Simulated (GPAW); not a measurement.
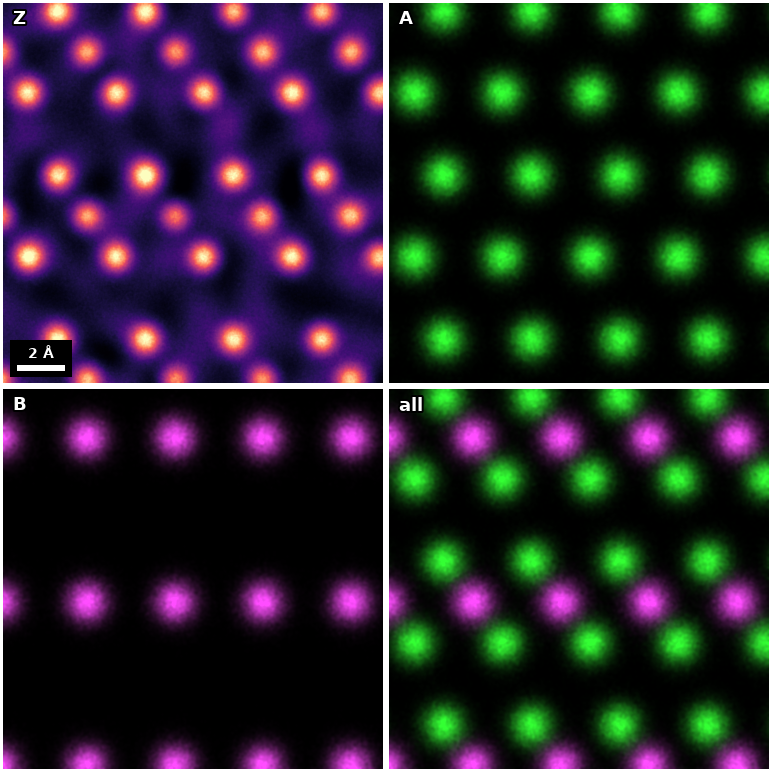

CdI2 (P-3m1, No. 164) along [100]. Panel Z: Simulated incoherent Z contrast: every atom adds Z^1.8 spread by a probe of 1.01 Å full width; channelling and multiple scattering are left out. Shot noise and the speckle of an amorphous layer were added. The other panels are simulated element maps (the number of atoms of one element along the beam, blurred by 1.3 Å, with counting noise; each on its own scale, no channelling); the last overlays them. Atomic positions: an entry of the Crystallography Open Database, as set up for an electronic-structure calculation.

```
I Cd
1.0
     4.24400    0.00000    0.00000
    -2.12200    3.67541    0.00000
     0.00000    0.00000    6.85900
I Cd
2 1
Direct
  0.66667 0.33333 0.75080
  0.33333 0.66667 0.24920
  0.00000 0.00000 0.00000
```

Q: Which element does each lettered map show?

A: I, B: Cd. The projected cell (3.68 × 6.86 Å, 90°) holds 3 columns: 2 of I and 1 of Cd. No column is shared by two of the mapped elements.

The PBE single point behind this (3 atoms in its input) took 39 s of wall time on one thread of Arm Neoverse V1. The host was shared with other jobs.
